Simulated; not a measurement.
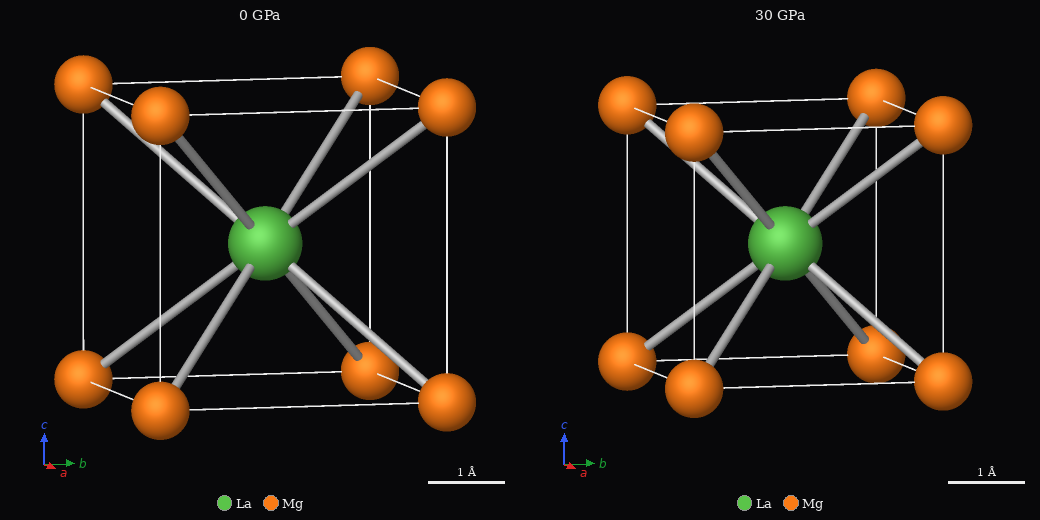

LaMg, caesium chloride (CsCl, B2) type, space group Pm-3m (No. 221), relaxed (cell and atoms) under a series of hydrostatic pressures; the conventional cell is drawn at the lowest and the highest, to one scale (sticks follow a distance rule). The start was a structure as deposited in the Crystallography Open Database.

Alike in all runs: unnamed code; functional PBEsol; potentials built-in PAW; cutoff 420 eV; k mesh 7 × 7 × 7 on the run's cell of 2 atoms; occupations fermi-dirac, width 0.05 eV; no spin polarisation; no spin-orbit coupling.

```tsv
pressure (GPa)	volume (Å³/atom)	a (Å)
0.0	30.043	3.917
2.0	28.555	3.851
5.0	26.828	3.772
10.0	?	?
20.0	21.769	3.518
30.0	19.714	3.404
```

> Fit a third-order Birch-Murnaghan equation to the rows given and use it to fill in the volume that is left out.

The fit gives V0 = 30.01 Å³/atom, B0 = 38 GPa and B0′ = 3.2, which puts the volume at 10.0 GPa at 24.71 Å³/atom. The run gave volume 24.685 Å³/atom; a 3.669 Å.

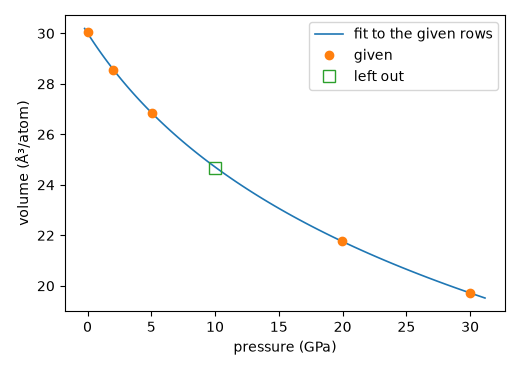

Volume against pressure, with the fit. The structure was kept in its own symmetry, so a change to another phase within this range wouldn't be seen.

Caveat: the plane-wave basis is chosen anew once the cell has moved, so the energies of steps on either side of that aren't comparable.

Run times: 6 timed runs behind this (PBEsol cell relaxation; inputs of 2 atoms) took 2.9 to 6.1 s of wall time each (median 4.5 s), on 2 threads of Arm Neoverse V1. Launch command: `dft run input.yaml --threads 2 --pin off --max-ram 5632MiB --backend cpu --events-out ev --progress --plain --runs-dir out`. The hosts were shared, and the program was a development build.
